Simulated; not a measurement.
AlPd

Input

```
crystal:
  lattice:
    - [4.8657922, 0.0, 0.0]
    - [0.0, 4.8657922, 0.0]
    - [0.0, 0.0, 4.8657922]
  atoms:
    - { symbol: Al, position: [0.84445308, 0.84445308, 0.84445308] }
    - { symbol: Al, position: [0.65554692, 0.15554692, 0.34445308] }
    - { symbol: Al, position: [0.34445308, 0.65554692, 0.15554692] }
    - { symbol: Al, position: [0.15554692, 0.34445308, 0.65554692] }
    - { symbol: Pd, position: [0.14822952, 0.14822952, 0.14822952] }
    - { symbol: Pd, position: [0.35177048, 0.85177048, 0.64822952] }
    - { symbol: Pd, position: [0.64822952, 0.35177048, 0.85177048] }
    - { symbol: Pd, position: [0.85177048, 0.64822952, 0.35177048] }
basis:
  ecutwfc: 500
kpoints:
  mp_grid: { grid: [8, 8, 8] }
hamiltonian:
  xc: r2scan
scf:
  occupations: { method: gaussian, width: 0.1 }
output:
  forces: true
  stress: true
  eigenvalues: true
  write_density: true
  write_potential: true
  elf: true
  volumetric_format: npy
relax:
  adjacent_minimum: "off"
  f_tol: 0.01
  max_steps: 80
  cell: { stress_tol: 0.05 }
```

Command:

```sh
dft run input.yaml --threads 1 --pin off --max-ram 2560MiB --backend cpu --events-out ev --progress --plain --runs-dir out
```

Below, planes, directions and counts refer to the conventional cell (a = 4.86 Å, b = 4.86 Å, c = 4.86 Å, α = 90.00°, β = 90.00°, γ = 90.00°).

The fields are those of the run's last geometry, not of the input's.

Space group P2₁3; a structure from a database of computed crystals, not necessarily the ambient phase; started from the database_198 prototype, which need not be the ambient phase.

The calculation used an electronic-structure code, DFT r2SCAN, scalar-relativistic, plane waves, PAW.

**What can the converged valence pseudo-density and electron localisation function tell about the bonding?**

Al–Pd (2.58 Å): ρ at the midpoint is about 0.35 e/Å³; the ELF is about 0.40 at the midpoint.
Al–Pd (2.65 Å): ρ is about 0.32 e/Å³ halfway; the ELF is about 0.40 at the midpoint (no shared electron pair shows on this line).

**Metal or insulator at this level of theory?**

It has no gap at the Fermi level at this level of theory.

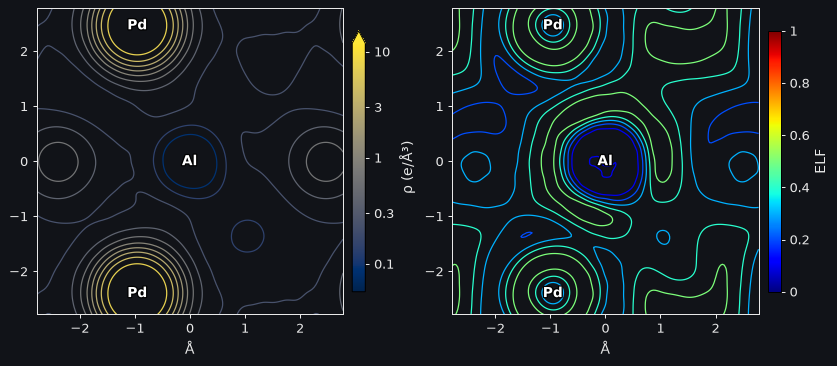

Computed valence pseudo-density and electron localisation function on the (100) plane of the conventional cell, in this order. Atoms just off the plane (Al, 0.9 Å away) can leave unmarked features too.

In a PAW calculation such maps are meaningful between the atoms, not at the nuclei.

The r2SCAN cell relaxation behind this (8 atoms in its input) took 68 s of wall time on one thread of Intel Xeon 6975P-C (Granite Rapids), with a peak memory of 0.67 GiB. The host was shared, so the time is rough. The program was a development build.
